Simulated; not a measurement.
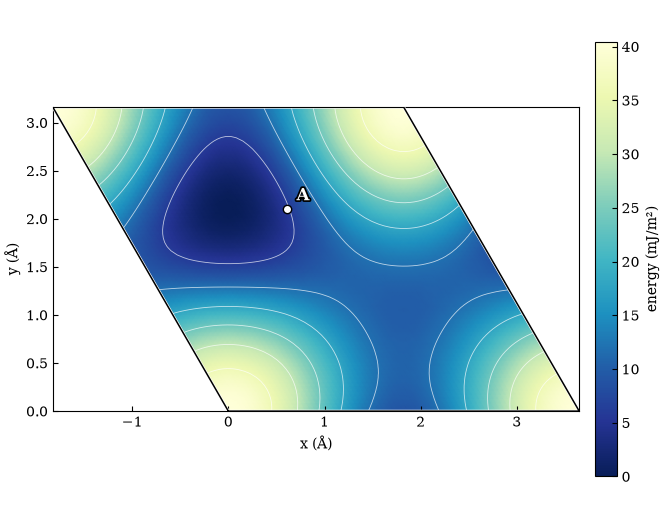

A bilayer of two ZrS₂ sheets (1T type) (6 atoms in the cell). The upper layer of a bilayer is slid over the lower one; relaxed at each slide: nothing; the origin of the map has S4 above S3; the distance between the facing planes is held at 3.44 Å. Places are given modulo a cell vector. The map is drawn in real space over the plane of the slide. The scan uses a 6 × 6 grid; 10 points were computed and 26 follow by symmetry. Energies: mJ/m², counted from the lowest grid point. At a held distance the lowest stacking need not be the one that binds best once the distance relaxes. Computed with DFT PBE+D3(BJ), scalar-relativistic, plane waves, PAW. Settings: cutoff 420 eV, k-mesh 9×9×1, gaussian smearing 0.05 eV, no spin polarisation.

Drawn: a smooth colour map with a few white contour lines, the outline of one cell of the plane, the point A. Between grid points the surface is interpolated.

> Is A at rest? If not, where is it pushed?

A, at (3/6, 4/6) of the cell vectors, is not a stationary point. The computed force is 0.013 eV/Å in the plane, pointing left in the picture (components −0.012 and −0.004 eV/Å, for the cell of 11.53 Å², or 18 mJ/m² for each Å).

PAW datasets: the set soft_1.

Run time: the run behind this (6 atoms in its input) took 4.6 min (wall time) on one thread of Arm Neoverse V1. Command: `dft run input.yaml --threads 1 --pin off --max-ram 3072MiB --backend cpu --events-out ev --progress --plain --runs-dir out`. The host was shared, so the time is rough. The program was a development build.
